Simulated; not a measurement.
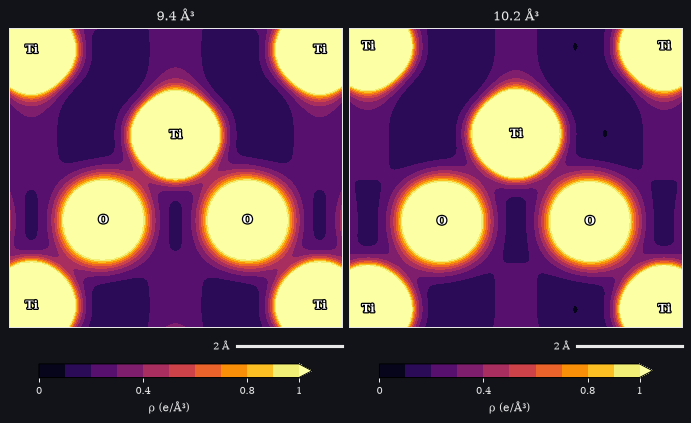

TiO. The valence charge density (pseudo) of cells scaled evenly to different volumes (given per atom above each panel), on the (110) plane of each (indices in the axes of the cell below), at one length scale and on one colour scale.

A structure from a database of computed crystals, not necessarily the ambient phase.

The calculation used Kohn-Sham DFT of a periodic cell, r2SCAN, built-in PAW.

The largest cell:

```cif
data_structure
_symmetry_space_group_name_H-M 'P 1'
_symmetry_Int_Tables_number 1
_cell_length_a 2.8891
_cell_length_b 2.8891
_cell_length_c 5.6408
_cell_angle_alpha 90.000
_cell_angle_beta 90.000
_cell_angle_gamma 120.000
_cell_volume 40.78
loop_
_atom_site_label
_atom_site_type_symbol
_atom_site_fract_x
_atom_site_fract_y
_atom_site_fract_z
_atom_site_occupancy
Ti1 Ti 0.66667 0.33333 0.75000 1
Ti2 Ti 0.33333 0.66667 0.25000 1
O1 O 0.00000 0.00000 0.50000 1
O2 O 0.00000 0.00000 0.00000 1
```

| volume (Å³/atom) | Ti–O contact in the plane (Å) | ρ at its midpoint (e/Å³) | pressure (GPa) | 
| --- | --- | --- | --- |
| 9.41 | 2.127 | 0.424 | 4.8 | 
| 9.61 | 2.141 | ? | ? | 
| 10.19 | 2.184 | 0.372 | −13.5 | 

What values belong in the row with question marks?

Answer. Over the known rows ln ρ falls by 2.30 per Å of Ti–O distance (the line through the two), which gives 0.411 e/Å³ at 2.141 Å; the calculation gives 0.410 e/Å³. For the pressure, a straight line in volume between the neighbouring rows gives 0.1 GPa; the calculation gives −0.5, lower because pressure rises ever faster on compression.

Time and hardware: 3 timed runs behind this (r2SCAN single point; inputs of 4 atoms) needed 4.7 to 5.2 s of wall time each, on 2 threads of Arm Neoverse V1. Launch command: `dft run input.yaml --threads 2 --pin off --max-ram 5632MiB --backend cpu --events-out ev --progress --plain --runs-dir out`. The hosts were shared with other jobs. The program was a development build.
